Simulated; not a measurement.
Read the following structure.

Space group I-42d (No. 122). a = 5.730 Å, b = 5.730 Å, c = 10.315 Å, α = 90.00°, β = 90.00°, γ = 90.00°
```json
{"atom": "Mg", "site": "4b", "symmetry": "-4..", "x": "0.5000", "y": "0.5000", "z": "0.0000"}
{"atom": "Si", "site": "4a", "symmetry": "-4..", "x": "0.0000", "y": "0.0000", "z": "0.0000"}
{"atom": "P", "site": "8d", "symmetry": ".2.", "x": "0.2078", "y": "0.2500", "z": "0.1250"}
```

> Say what kind of structure these coordinates give.

Its composition is MgSiP2. Its lattice is body-centred tetragonal, its space group I-42d (No. 122). Prototype: chalcopyrite. Content of the cell: 4 Mg, 4 Si, 8 P (Z = 4). The Mg atoms are each bonded to four P in a distorted tetrahedral arrangement at 2.55 Å. Si sits among four P in a tetrahedral arrangement at 2.27 Å. Each P has two Mg and two Si in a distorted tetrahedral arrangement (2.55 Å to Mg, 2.27 Å to Si). The bonds build a three-dimensional framework.

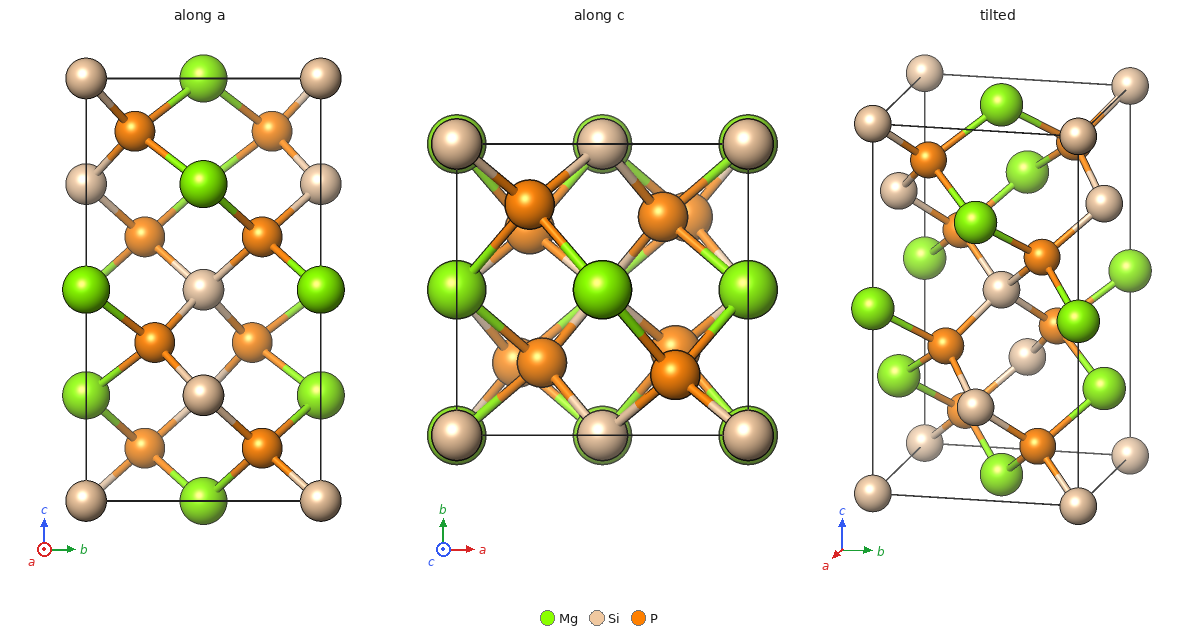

The crystal in a ball-and-stick representation, seen along the a axis, along the c axis and slightly off an axis. One conventional unit cell is outlined, and atoms on its boundary appear in each equivalent place.

Origin of the cell: a structure as deposited in the Crystallography Open Database. The geometry comes from a coarse first relaxation with the program, DFT PBE, scalar-relativistic, plane waves, PAW.

A run of the PBE cell relaxation behind this (8 atoms in its input) needed 24 s (wall time) on 2 threads of Intel Xeon Platinum 8488C (Sapphire Rapids), with a peak memory of 0.56 GiB. Launch command: `dft run input.yaml --threads 2 --pin off --max-ram 5120MiB --backend cpu --events-out ev --progress --plain --runs-dir out`. The host was shared with other jobs. The program was a development build.
